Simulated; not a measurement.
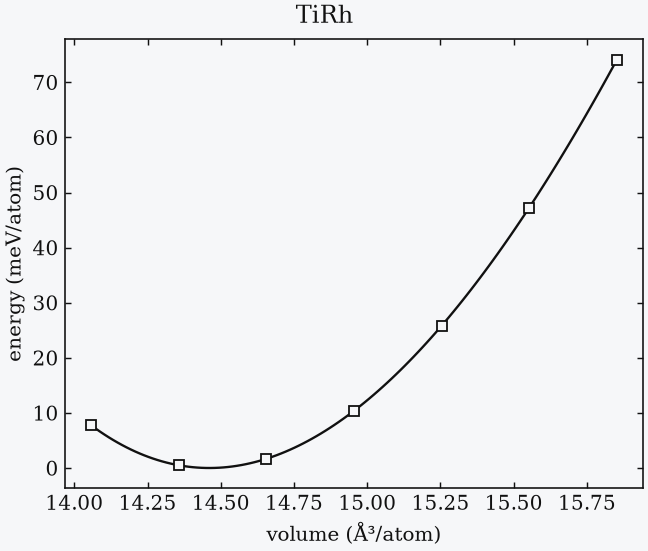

The plot gives the computed energy against volume for TiRh, space group P4/mmm (No. 123).

Structure:
```
CELL_PARAMETERS angstrom
2.98800 0.00000 0.00000
0.00000 2.98800 0.00000
0.00000 0.00000 3.35000
ATOMIC_POSITIONS crystal
Rh 0.00000 0.00000 0.00000
Ti 0.50000 0.50000 0.50000
```

Computed with an electronic-structure code: plane-wave DFT, no spin polarisation; energies at scaled volumes of the given cell, shape and fractions fixed, counted from the fit's minimum, third-order Birch-Murnaghan fit. Level: PBEsol.

```tsv
setting	value
k mesh	9×9×8
occupations	Fermi–Dirac
smearing width	0.05 eV
potentials	JTH PAW
wave cutoff	2100 eV
density cutoff	8400 eV
```

From this curve and the settings, what does the calculation give for the pressure at the same points?

The pressure falls from 6.31 GPa at volume 14.06 Å³/atom to −15.70 GPa at 15.85 Å³/atom, and changes sign near 14.46 Å³/atom.

```tsv
volume (Å³/atom)	pressure (GPa)
14.06	6.31
14.36	1.54
14.66	-2.72
14.95	-6.54
15.25	-9.94
15.55	-12.99
15.85	-15.70
```

Limits of the calculation: the atomic fractions, and in a volume scan the shape, are frozen while scaling, which makes layered, chain and framework solids too stiff.

The PBEsol equation of state behind this (2 atoms in its input) took 70 s of wall time on 2 threads of AMD EPYC 7R13 (Zen 3). The host was shared with other jobs. The program was a development build.
